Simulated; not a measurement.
System: BN.

Input file:

```
crystal:
  lattice:
    - [4.4312, 0.0, 0.0]
    - [0.0, 4.4312, 0.0]
    - [0.0, 0.0, 2.7665]
  atoms:
    - { symbol: B, position: [0.1741337327, 0.8258662673, 0.5] }
    - { symbol: B, position: [0.3258662673, 0.3258662673, 0.0] }
    - { symbol: B, position: [0.6741337327, 0.6741337327, 0.0] }
    - { symbol: B, position: [0.8258662673, 0.1741337327, 0.5] }
    - { symbol: "N", position: [0.8123909516, 0.8123909516, 0.5] }
    - { symbol: "N", position: [0.3123909516, 0.6876090484, 0.0] }
    - { symbol: "N", position: [0.6876090484, 0.3123909516, 0.0] }
    - { symbol: "N", position: [0.1876090484, 0.1876090484, 0.5] }
basis:
  ecutwfc: 520.0
kpoints:
  mp_grid: { grid: [6, 6, 10] }
hamiltonian:
  xc: pbesol
  pseudopotentials: { kind: paw, paw: { folder: soft_1 } }
scf:
  occupations: { method: gaussian, width: 0.05 }
output:
  forces: true
  stress: true
  eigenvalues: true
  write_density: true
  write_potential: true
  elf: true
  volumetric_format: npy
```

Command:

```sh
dft run input.yaml --threads 2 --pin off --max-ram 4096MiB --backend cpu --events-out ev --progress --plain --runs-dir out
```

Below, planes, directions and counts refer to the conventional cell (a = 4.43 Å, b = 4.43 Å, c = 2.77 Å, α = 90.00°, β = 90.00°, γ = 90.00°).

Space group P4₂/mnm; a point of a scan over the structure, not its minimum; a cell that goes back to a database of computed crystals (as listed there, or changed since), not necessarily the ambient phase; computed pressure about −31 GPa in this cell; PAW files of the earlier set (soft_1).

Level of theory: DFT PBEsol, scalar-relativistic, plane waves, PAW.

### What can the converged valence pseudo-density and electron localisation function tell about the bonding?

B–N (1.63 Å): ρ at the midpoint is about 1.2 e/Å³; the ELF peaks at about 0.90 between the atoms (a shared but strongly polarised pair).

### Does the calculation give a band gap?

It is gapped, with a Kohn–Sham gap of 4.6 eV on the k-point mesh (the band edges may lie off the mesh, which would make the gap smaller).

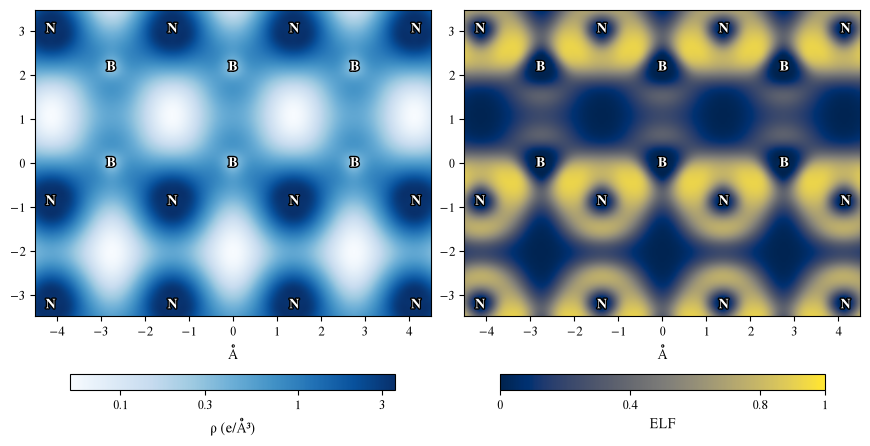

Computed valence pseudo-density and electron localisation function on the (11̄0) plane of the conventional cell, in this order. 

Time and hardware: the PBEsol single point behind this (8 atoms in its input) took 9.7 s (wall time) on 2 threads of Arm Neoverse N1, with a peak memory of 0.37 GiB. The host was shared, and the program was a development build.
